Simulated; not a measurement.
System: zincblende ZnS, space group F-43m (No. 216), 2 atoms in the primitive cell. The cell is scaled uniformly. Computed with an electronic-structure code: PBE, built-in PAW set, no spin polarisation, no spin-orbit coupling, 8×8×8 k mesh, 420 eV cutoff, Fermi-Dirac smearing of 0.01 eV.

At 1.4 GPa the lowest conduction level lies 2.10 eV (Γ) above the valence top at Γ.

**How does this level move from −2.5 GPa to 6.7 GPa?**

Γ rises by 0.52 eV. A straight line through the points has a slope of +56 at Γ (meV per GPa).

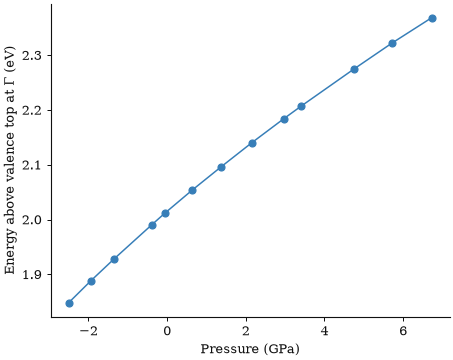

Lowest conduction level at Γ, counted from the valence-band top at Γ.

```
pressure  Γ (eV)  volume (Å³/atom)
−2.5 GPa    1.85             20.97
−1.9 GPa    1.89             20.77
−1.3 GPa    1.93             20.58
−0.4 GPa    1.99             20.28
−0.1 GPa    2.01             20.18
 0.6 GPa    2.05             19.98
 1.4 GPa    2.10             19.78
 2.2 GPa    2.14             19.59
 3.0 GPa    2.18             19.39
 3.4 GPa    2.21             19.29
 4.7 GPa    2.27             18.99
 5.7 GPa    2.32             18.80
 6.7 GPa    2.37             18.60
```

LDA, GGA and most meta-GGA functionals understate gaps.

Run times: 13 timed runs behind this (inputs of 2 atoms) needed 2.6 to 20 s of wall time each (median 2.8 s), on one thread of Arm Neoverse V2. Launch command: `dft run input.yaml --threads 1 --pin off --max-ram 3072MiB --backend cpu --events-out ev --progress --plain --runs-dir out`. The hosts were shared, so the times are rough. The program was a development build.
